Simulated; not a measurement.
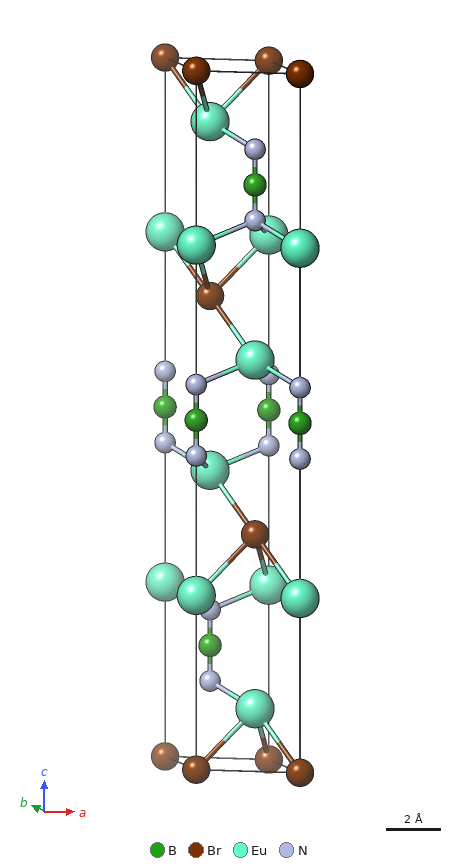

Structure drawing (ball-and-stick), viewed slightly off an axis. The conventional unit cell is drawn as a box.

The lattice constants are a = 3.99 Å, b = 3.99 Å, c = 26.41 Å, α = 90.00°, β = 90.00°, γ = 120.00°.

Bonding distances used: B–N up to 1.80 Å, Br–Eu up to 4.03 Å, Eu–N up to 3.09 Å (cut-off distances).

The composition is Eu2BBrN2.

Give the crystal system and centring.

Answer. Rhombohedral (trigonal R) lattice; the crystal system is trigonal.

State the space group and its number.

Answer. R-3m (No. 166), with B on 3b, Br on 3a, Eu on 6c and N on 6c.

What is the topology of the bonding, in broad terms?

Answer. The bonds build a three-dimensional framework.

The cell started as a structure listed in the Materials Project. It is drawn as it came out of a relaxation with the program, DFT PBEsol+U, scalar-relativistic, plane waves, PAW.

Time and hardware: the PBEsol+U cell relaxation behind this (6 atoms in its input) took 44 s on 8 threads of Intel Xeon 6975P-C (Granite Rapids), with a peak memory of 1.4 GiB. The host was shared with other jobs. The program was a development build.
